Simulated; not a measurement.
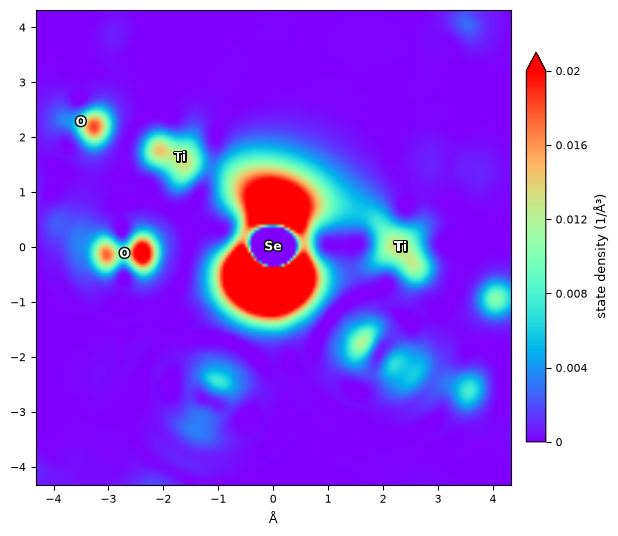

Se on an oxygen site in TiO2 (48-site supercell, relaxed). Density of the Kohn–Sham states between −1.30 and −1.18 eV from the Fermi level (set midway between the highest filled and lowest empty level), scaled to one electron: a map on a plane through the defect site (centre) and two of its neighbours; periodic copies of the defect may show near the edges.

Host space group C2/m; k mesh 2×2×1, Gaussian smearing of 0.05 eV; spin-polarised. The Se atom has relaxed 0.8 Å away from where it was put; distances are from its end position. The host cell comes from a database of computed structures, not from a measurement. Periodic copies of the defect are only 7.5 Å apart, so its states may overlap. The defect started at one place with small seeded moments; other sites and spin states weren't tried.

Method: DFT PBE, scalar-relativistic, plane waves, PAW.

In a PAW calculation such maps are meaningful between the atoms, not at the nuclei.

### Describe this state.

The summed density of these states is localised: about 80 % of it stands above the even share that like atoms far from the site hold, and about 85 % lies on the twelve atoms within 3.1 Å of the site, out of 48. The largest shares are on the Se atom at the site (55 %).
Shares are sums over atomic cells sized by the Bader volumes.
Projected on a minimal set of atomic orbitals, a measure other than the cells, its character is Se 4p (55 %), O 2p (30 %) and Ti 3d (10 %).
The window holds 2 spin-orbitals, filled.
The perfect supercell's gap on this k mesh is 2.8 eV (semilocal functionals narrow gaps, and a coarse mesh can miss the band edges).

Run times: 6.7 min (state densities), 23 s (perfect supercell) and 5.2 min (neutral defect), on 4 threads of Arm Neoverse N1, with other jobs on the host.
